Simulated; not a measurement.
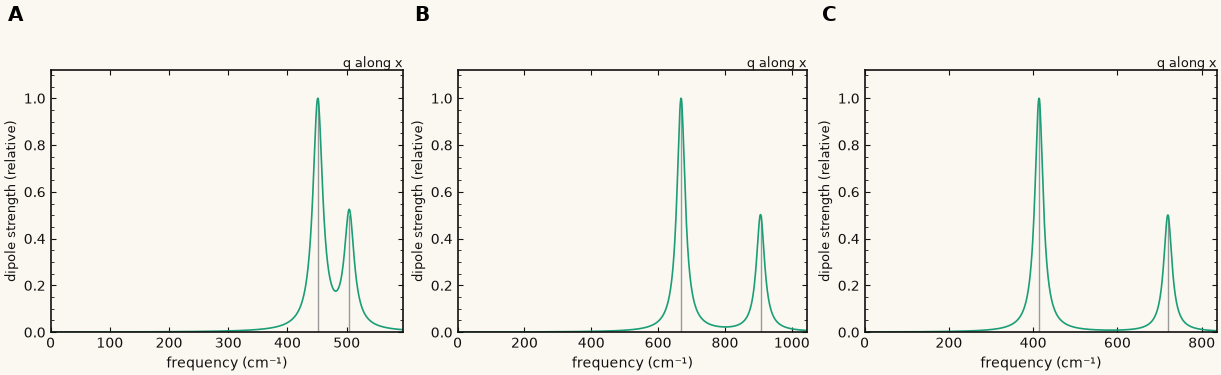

Each panel shows the polar optical modes, transverse and longitudinal, approaching the zone centre along x for one of these solids: AlN, F-43m (No. 216), 10.2 Å³/atom; AlP, F-43m (No. 216), 19.7 Å³/atom; MgO, Fm-3m (No. 225), 8.9 Å³/atom.

Method: optical phonons of an insulator on the approach to the zone centre along x, y and z with the field of polar modes, imaginary frequencies are negative; plane waves with PAW datasets. Level: LDA, no spin polarisation.

### Which panel belongs to which solid?

A is AlP (strongest line at 451.1, highest clear line at 504.3 cm⁻¹); B is AlN (strongest line at 668.6, highest clear line at 906.3 cm⁻¹); C is MgO (strongest line at 413.9, highest clear line at 719.6 cm⁻¹).

For AlP, limits of the calculation: response not fully shown to be converged on the k mesh.

Time and hardware: 3 timed runs behind this (LDA phonon) took 23 to 58 s of wall time each, on one thread of Intel Xeon at 2.5 GHz (Skylake/Cascade Lake) or Intel Xeon at 2.7 GHz. The hosts were shared, and the program was a development build.
